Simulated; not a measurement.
System: TiH2.

The calculation's input:

```
crystal:
  lattice:
    - [-1.5466353772, 1.5466353772, 2.1871935156]
    - [1.5466353772, -1.5466353772, 2.1871935156]
    - [1.5466353772, 1.5466353772, -2.1871935156]
  atoms:
    - { symbol: Ti, position: [0.0, 0.0, 0.0] }
    - { symbol: H, position: [0.75, 0.25, 0.5] }
    - { symbol: H, position: [0.25, 0.75, 0.5] }
basis:
  ecutwfc: 420
kpoints:
  mp_grid: { grid: [18, 18, 18] }
hamiltonian:
  xc: lda
scf:
  occupations: { method: fermi_dirac, width: 0.15 }
output:
  forces: true
  stress: true
  eigenvalues: true
  write_density: true
  write_potential: true
  elf: true
  volumetric_format: npy
relax:
  adjacent_minimum: "off"
  f_tol: 0.001
  max_steps: 60
  cell: { stress_tol: 0.01, fix: [volume] }
```

Run with:

```sh
dft run input.yaml --threads 1 --pin off --max-ram 3072MiB --backend cpu --events-out ev --progress --plain --runs-dir out
```

Below, planes, directions and counts refer to the conventional cell (a = 4.37 Å, b = 4.37 Å, c = 4.37 Å, α = 90.00°, β = 90.00°, γ = 90.00°).

Space group Fm-3m; changed on purpose from its base cell (volume × 1.02, shape and atoms relaxed); computed pressure about −3 GPa in this cell; computed without spin polarisation.

The calculation used DFT LDA, scalar-relativistic, plane waves, PAW.

Q: What will maps of the valence pseudo-density and electron localisation function show?

A: Ti–H (1.89 Å): ρ at the midpoint is about 0.5 e/Å³; the ELF climbs to about 1 towards the hydrogen.

Q: Does the calculation give a band gap?

A: It has no gap at the Fermi level in this calculation.

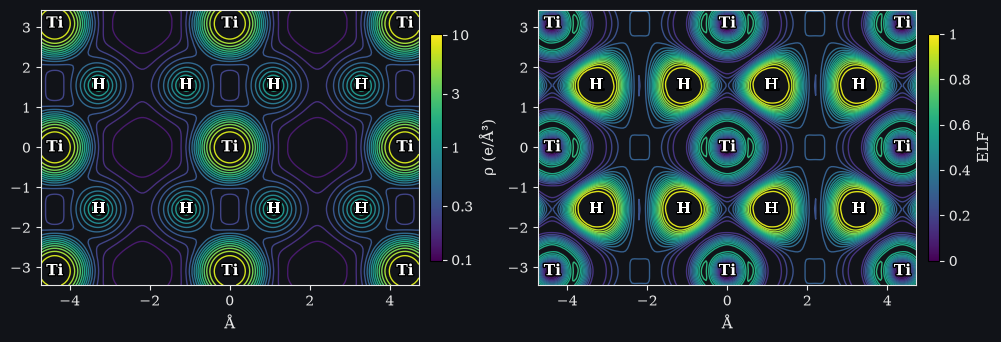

Computed valence pseudo-density and electron localisation function on the (110) plane of the conventional cell, in this order. 

In a PAW calculation such maps are meaningful between the atoms, not at the nuclei.

The LDA fixed-volume relaxation behind this (3 atoms in its input) took 14 s of wall time on one thread of Arm Neoverse V2, with a peak memory of 0.41 GiB. The host was shared with other jobs. The program was a development build.
